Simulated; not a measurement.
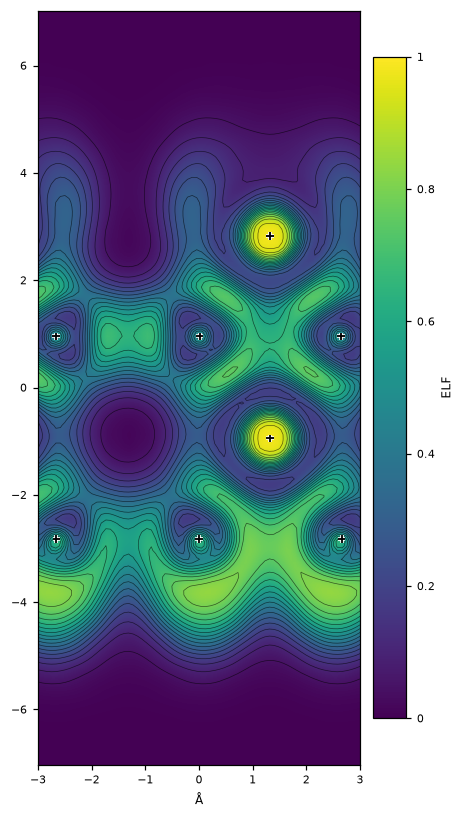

The ELF on a plane through atoms (crosses mark nuclei in the plane).

Computed with DFT PBEsol, scalar-relativistic, plane waves, PAW.

Candidates:
A. AlCu, a = 11.94 Å, b = 4.06 Å, c = 6.83 Å, α = 89.94°, β = 124.69°, γ = 89.99°. Space group P-1; a structure from a database of computed crystals, not necessarily the ambient phase; computed without spin polarisation.
B. CoSi₂ (slab), a = 3.76 Å, b = 5.31 Å, c = 22.63 Å, α = 90.00°, β = 90.00°, γ = 90.00°. Relaxed with some atoms held in place (force components of up to 0.4 eV/Å remain on those); computed without spin polarisation.

Question: Which system is this?

Answer: Candidate B: CoSi₂ on the (100) plane of the calculation cell, a cut from vacuum to vacuum, which holds Si and Co. Co–Si (2.30 Å): the ELF peaks at about 0.70 in the valence shell of Si, 0.9 Å from its nucleus, and is about 0.50 at the midpoint.

Wall time of the runs: PBEsol relaxation (12 atoms), 1.9 min on 2 threads of Arm Neoverse V2; PBEsol cell relaxation (10 atoms), 5.7 min on 2 threads of Arm Neoverse V1. Each time covers all that its run computed. The hosts were shared, and the program was a development build.
